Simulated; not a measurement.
In$_{16}$SO$_{23}$ (cell with a defect)

```cif
data_structure
_symmetry_space_group_name_H-M 'P 1'
_symmetry_Int_Tables_number 1
_cell_length_a 8.1019
_cell_length_b 8.1019
_cell_length_c 8.1019
_cell_angle_alpha 86.966
_cell_angle_beta 86.966
_cell_angle_gamma 86.966
_cell_volume 529.66
loop_
_atom_site_label
_atom_site_type_symbol
_atom_site_fract_x
_atom_site_fract_y
_atom_site_fract_z
_atom_site_occupancy
In1 In 0.64391 0.63794 0.64194 1
In2 In 0.14396 0.14022 0.64521 1
In3 In 0.14217 0.65378 0.13743 1
In4 In 0.64022 0.13905 0.13021 1
In5 In 0.86257 0.84622 0.85783 1
In6 In 0.35479 0.35978 0.85604 1
In7 In 0.35806 0.86206 0.35609 1
In8 In 0.86979 0.36095 0.35978 1
In9 In 0.32594 0.37115 0.35053 1
In10 In 0.85575 0.86080 0.35812 1
In11 In 0.86368 0.36248 0.85895 1
In12 In 0.36031 0.85312 0.85580 1
In13 In 0.14105 0.13752 0.13632 1
In14 In 0.64188 0.63920 0.14425 1
In15 In 0.64947 0.12885 0.67406 1
In16 In 0.14420 0.64688 0.63969 1
S1 S 0.59055 0.25000 0.40945 1
O1 O 0.10205 0.75208 0.39613 1
O2 O 0.10292 0.25000 0.89708 1
O3 O 0.60387 0.74792 0.89795 1
O4 O 0.24096 0.40080 0.60287 1
O5 O 0.75464 0.89209 0.60658 1
O6 O 0.75322 0.39852 0.09978 1
O7 O 0.25279 0.89867 0.09859 1
O8 O 0.39342 0.60791 0.24536 1
O9 O 0.90022 0.10148 0.24678 1
O10 O 0.90141 0.60133 0.74721 1
O11 O 0.39713 0.09920 0.75904 1
O12 O 0.40129 0.75000 0.59871 1
O13 O 0.90302 0.25080 0.60708 1
O14 O 0.89755 0.75000 0.10245 1
O15 O 0.39292 0.24920 0.09698 1
O16 O 0.60402 0.39767 0.76169 1
O17 O 0.10450 0.89626 0.75062 1
O18 O 0.09654 0.40562 0.23517 1
O19 O 0.60181 0.89464 0.24509 1
O20 O 0.75491 0.60536 0.39819 1
O21 O 0.23831 0.10233 0.39598 1
O22 O 0.24938 0.60374 0.89550 1
O23 O 0.76483 0.09438 0.90346 1
```

Computed with an electronic-structure code, DFT PBE, scalar-relativistic, plane waves, PAW.

The density is the valence pseudo-density of a PAW calculation; it isn't the true density close to the nuclei.

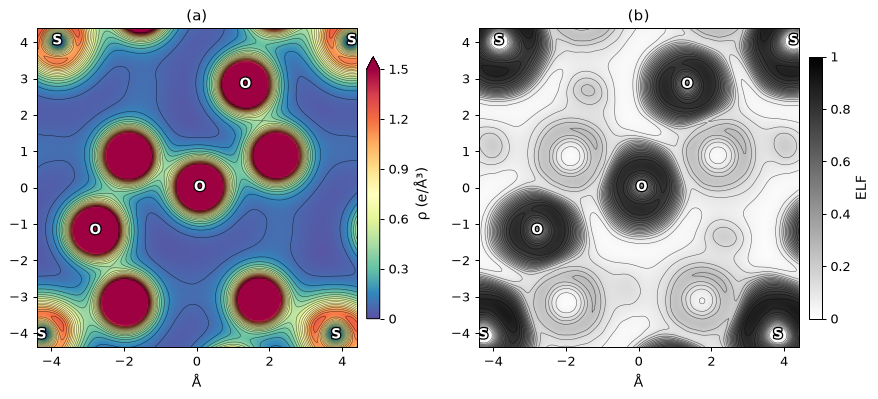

Figure 1. (a) valence charge density (pseudo); (b) ELF on the (001) plane of the calculation cell.

Interpret the plot.

- Atoms in the plane: S and O.
- Atoms just off the plane (In, 0.4 Å away) can leave unmarked features too.
- Between the atoms the lowest density in this plane is 0.03 e/Å³.

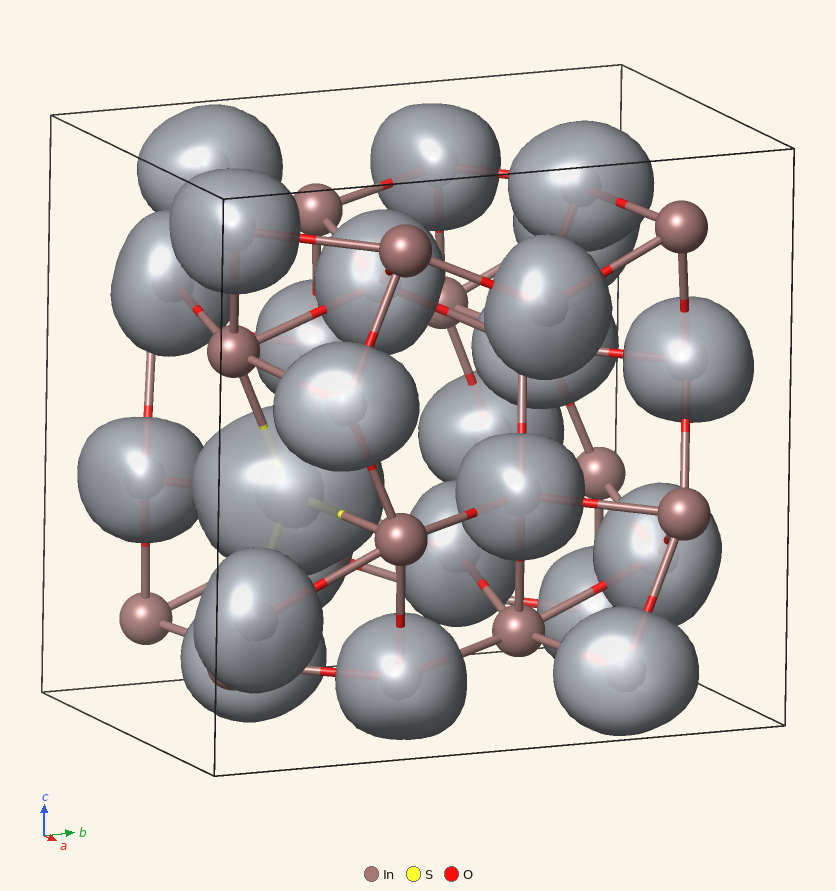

Figure 2. Isosurface of the electron localisation function at 0.6 (grey), seen slightly off an axis. Only the valence region is drawn (cores and ρ < 0.01 e/Å³ removed). Sticks mark near contacts.

What do the ELF domains correspond to?

The surface consists of 23 regions wrapped around O (the valence shell of each) and one region wrapped around S (its valence shell), counted in one cell of 40 atoms. Regions shared between cells count once. Along the contacts the grid gives the following. In–O (2.09 Å): the ELF peaks at about 0.80 in the valence shell of O, 0.6 Å from its nucleus, and is about 0.15 at the midpoint (no shared electron pair shows on this line). In–S (2.37 Å): the ELF peaks at about 0.90 in the valence shell of S, 0.8 Å from its nucleus, and is about 0.40 at the midpoint.

Does the calculation give a band gap?

It is gapped, with a Kohn–Sham gap of 2.2 eV at the computed k-points, an upper bound to the gap of this method.

The PBE relaxation behind this (40 atoms in its input) took 70 s of wall time on 8 threads of Arm Neoverse V1, with a peak memory of 2 GiB. The command was `dft run input.yaml --threads 8 --pin off --max-ram 16384MiB --backend cpu --events-out ev --progress --plain --runs-dir out`. The host was shared, and the program was a development build.
